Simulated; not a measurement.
System: Rb2PtF6.

Space group P-3m1; the calculation finds a residual pressure of about 3 GPa at this fixed cell. The cell comes from a database of computed structures, not from a measurement.

The calculation's input:

```
crystal:
  lattice:
    - [5.9250218599, 0.0, 0.0]
    - [-2.96251093, 5.1312194487, 0.0]
    - [0.0, 0.0, 4.7658028]
  atoms:
    - { symbol: Rb, position: [0.33333333, 0.66666667, 0.71097632] }
    - { symbol: Rb, position: [0.66666667, 0.33333333, 0.28902368] }
    - { symbol: Pt, position: [0.0, 0.0, 0.0] }
    - { symbol: F, position: [0.83977076, 0.16022924, 0.77721968] }
    - { symbol: F, position: [0.83977076, 0.67954152, 0.77721968] }
    - { symbol: F, position: [0.32045848, 0.16022924, 0.77721968] }
    - { symbol: F, position: [0.16022924, 0.83977076, 0.22278032] }
    - { symbol: F, position: [0.16022924, 0.32045848, 0.22278032] }
    - { symbol: F, position: [0.67954152, 0.83977076, 0.22278032] }
basis:
  ecutwfc: 420
  fft_grid_basis: typed
kpoints:
  mp_grid: { grid: [6, 6, 6] }
hamiltonian:
  xc: pbe
  pseudopotentials: { kind: paw }
scf:
  occupations: { method: gaussian, width: 0.05 }
output:
  forces: true
  stress: true
  eigenvalues: true
  bader: true
  write_density: true
  volumetric_format: npy
  elf: true
```

Launched as:

```sh
dft run input.yaml --threads 2 --pin off --max-ram 4096MiB --backend cpu --events-out ev --progress --plain --runs-dir out
```

The picture shows the conventional cell (a = 5.93 Å, b = 5.93 Å, c = 4.77 Å, α = 90.00°, β = 90.00°, γ = 120.00°).

Computed with DFT PBE, scalar-relativistic, plane waves, PAW.

**Predict the deformation density (crystal less neutral atoms): where will charge gather?**

F–Pt (1.96 Å): Δρ is −0.18 e/Å³ at the midpoint (close to a masked core, so read it with care).
- F–Rb (2.93 Å): Δρ is −0.008 e/Å³ at the midpoint, so little or no bond charge builds up halfway.
- Over the whole cell, outside the masked cores, the largest gain lies at the edge of the masked core of F, and the largest loss lies at the edge of the masked core of Pt.
- The rearranged charge, half the integral of |Δρ|, is about 0.23 e an atom.
- Bader charges: Rb +0.91, Pt +1.89 and F −0.62 e.

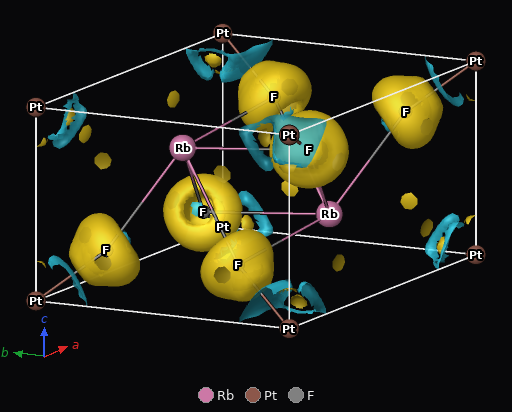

Computed deformation density: yellow surfaces at +0.05 and cyan ones at −0.05 e/Å³, in the conventional cell seen at an oblique angle (the regions close to the nuclei are left out).

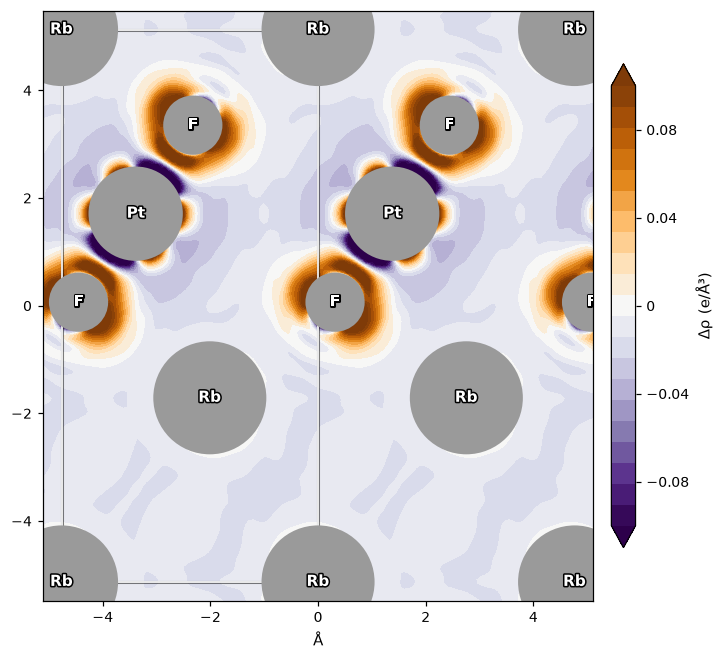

Computed deformation density: a map on the (110) plane of the conventional cell, with grey discs over the atomic cores.

Cores are masked to 1.0 Å (Rb), 0.9 Å (Pt) and 0.6 Å (F).

Core electrons are frozen (PAW), so the fields are smoothed inside the atomic spheres.

The run took 36 s on 2 threads of Arm Neoverse V1, on a shared host, peak memory 0.5 GiB.
